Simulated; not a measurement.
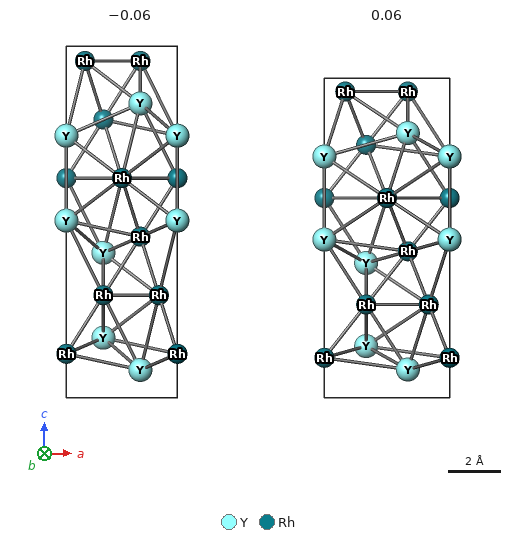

Crystalline YRh2 (set up in Fd-3m), under biaxial strain in the a–b plane (c and atoms relaxed), with energies (extrapolated to zero smearing) counted from the relaxed crystal, which is the row at zero. The picture shows the first and the last member. A ball-and-stick model of the conventional cell (3 times the calculation's cell), seen along the b axis. Lengths and directions refer to the drawn axes.

Computed with an electronic-structure code: DFT PBEsol, scalar-relativistic, plane waves, PAW. Settings: plane-wave cutoff 420 eV; k-point mesh 8 × 8 × 8; occupations gaussian; smearing width 0.1 eV; no spin polarisation; force threshold 0.008 eV/Å.

```
strain  energy (meV/atom)  a (Å)   c (Å)
 −0.06             153.09  4.948  13.563
 −0.04                  ?      ?       ?
 −0.02              15.15  5.158  13.091
   0.0               0.00  5.263  12.893
  0.02              13.37  5.369  12.706
  0.04              49.24  5.474  12.520
  0.06             102.09  5.579  12.332
```

One row is withheld. What does the calculation give there?

Answer. A parabola through three neighbouring rows (−0.06, −0.02, 0.0) gives, with Lagrange weights, (0.3333)(153.09) + (1.0000)(15.15) + (−0.3333)(0.00) = 66.17 meV/atom. The calculation gives 64.04 meV/atom (a = 5.053 Å, c = 13.316 Å). The estimate is 2.13 meV/atom too high. From the first member to the last: Rh–Y 2.924 → 3.253 Å, Rh–Rh 2.474 → 2.790 Å, Rh–Y 2.967 → 3.217 Å.

The whole series:

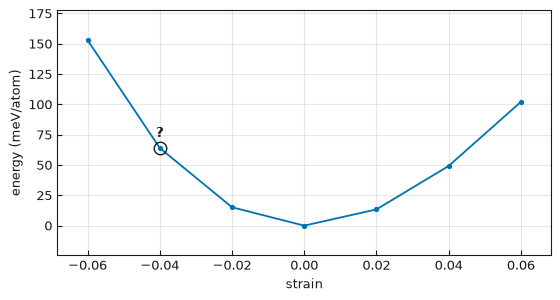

Whether another phase lies lower wasn't checked.

Wall time of the runs with 6 atoms in the input, where recorded: PBEsol single point, 8.4 s on one thread of Arm Neoverse V1; PBEsol cell relaxation (6 runs), 89 s to 2 min each on one thread of Intel Xeon Platinum 8259CL (Skylake/Cascade Lake). Launch command: `dft run input.yaml --threads 1 --pin off --max-ram 2560MiB --backend cpu --events-out ev --progress --plain --runs-dir out`. This isn't a like-for-like benchmark. The hosts were shared, so the times are rough. The program was a development build.
